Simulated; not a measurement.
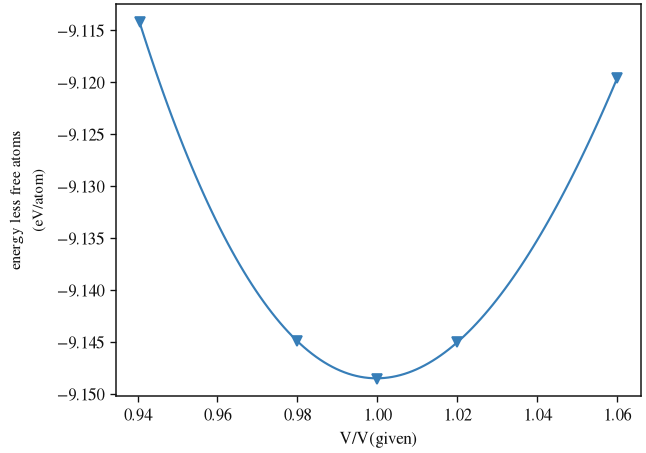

Plotted: energy less free atoms against V/V(given).

Computed with an electronic-structure code: periodic Kohn-Sham DFT of a crystal at fixed atoms, scaled to the stated factor times the given cell; pressure positive in compression, energy less spherical unpolarised free atoms. Level: PBE, collinear spin. The state reached is without moments.

> For which of these solids was it computed?
A. Cr, P6_3/mmc (No. 194), 11.9 Å³/atom
B. GaNi, Pm-3m (No. 221), 12.0 Å³/atom
C. Fe, Fd-3m (No. 227), 14.5 Å³/atom

A, Cr: energy less free atoms from −9.1485 eV/atom to −9.1142 eV/atom, V0 11.91 Å³/atom, B0 236 GPa. The others give: Fe, energy less free atoms from −7.8232 eV/atom to −7.8110 eV/atom, V0 14.46 Å³/atom, B0 156 GPa; GaNi, energy less free atoms from −5.3592 eV/atom to −5.3017 eV/atom, V0 12.43 Å³/atom, B0 153 GPa.

For Cr, limits of the calculation: the moment on Cr can depend on the start; the atomic fractions, and in a volume scan the shape, are frozen while scaling, which makes layered, chain and framework solids too stiff.

For Fe, limits of the calculation: the moment on Fe can depend on the start.

For GaNi, limits of the calculation: the moment on Ni can depend on the start.

Run times: 15 timed runs behind this (inputs of 2 atoms) needed 41 to 77 s of wall time each (median 52 s), on one thread (processor not recorded). The program was a development build.
